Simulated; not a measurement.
Start from this file.

```cif
data_structure
_symmetry_space_group_name_H-M 'P 1'
_symmetry_Int_Tables_number 1
_cell_length_a 3.8927
_cell_length_b 5.5051
_cell_length_c 24.7318
_cell_angle_alpha 90.000
_cell_angle_beta 90.000
_cell_angle_gamma 90.000
_cell_volume 530.00
loop_
_atom_site_label
_atom_site_type_symbol
_atom_site_fract_x
_atom_site_fract_y
_atom_site_fract_z
_atom_site_occupancy
Ga1 Ga 0.50000 0.44631 0.32036 1
P1 P 0.00000 0.23902 0.29474 1
Ga2 Ga 0.00000 0.01820 0.37830 1
P2 P 0.50000 0.76805 0.38277 1
Ga3 Ga 0.50000 0.51509 0.46213 1
P3 P 0.00000 0.26334 0.45926 1
Ga4 Ga 0.00000 0.01509 0.53787 1
P4 P 0.50000 0.76334 0.54074 1
Ga5 Ga 0.50000 0.51820 0.62170 1
P5 P 0.00000 0.26804 0.61723 1
Ga6 Ga 0.00000 0.94630 0.67964 1
P6 P 0.50000 0.73901 0.70526 1
```

### Give a crystallographic description of this input.

Formula: GaP. Counting shared atoms by their share gives 6 Ga, 6 P, or 12 atoms. Ga takes three kinds of site: two a cell with three P in a distorted trigonal planar arrangement at 2.34 to 2.35 Å; two a cell with four P in a tetrahedral arrangement at 2.39 to 2.41 Å; two a cell with four P in a tetrahedral arrangement at 2.38 to 2.41 Å. P takes three kinds of site: two a cell with three Ga in a trigonal pyramidal arrangement at 2.34 to 2.40 Å; two a cell with four Ga in a distorted tetrahedral arrangement at 2.35 to 2.41 Å; two a cell with four Ga in a tetrahedral arrangement at 2.38 to 2.41 Å. The contacts within bonding distance build GaP layers parallel to (001).

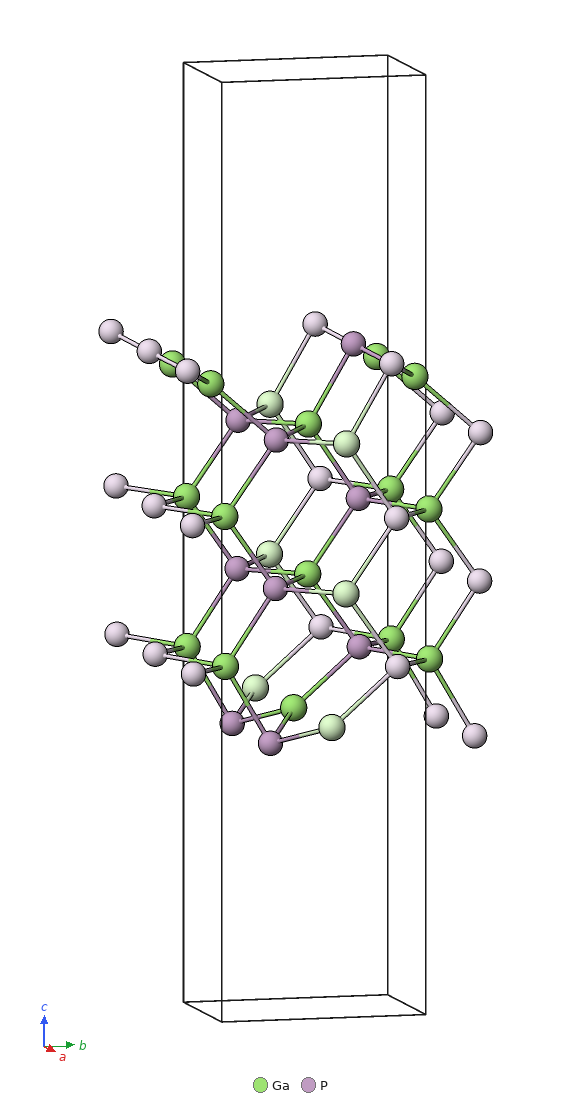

Structure drawing (ball-and-stick), viewed slightly off an axis. The parallelepiped is the simulation cell. Bonded atoms from the next cells complete the picture, in fainter colours.

It goes back to a structure based on an entry of the Materials Project, from which, or from its relaxed cell, a slab was cut. The atoms were relaxed in a fixed cell with DFT PBE, scalar-relativistic, plane waves, PAW.

Time and hardware: the PBE relaxation behind this (12 atoms in its input) took 68 s of wall time on 4 threads of Arm Neoverse V2, with a peak memory of 1.2 GiB. Command: `dft run input.yaml --threads 4 --pin off --max-ram 8192MiB --backend cpu --events-out ev --progress --plain --runs-dir out`. The host was shared with other jobs. The program was a development build.
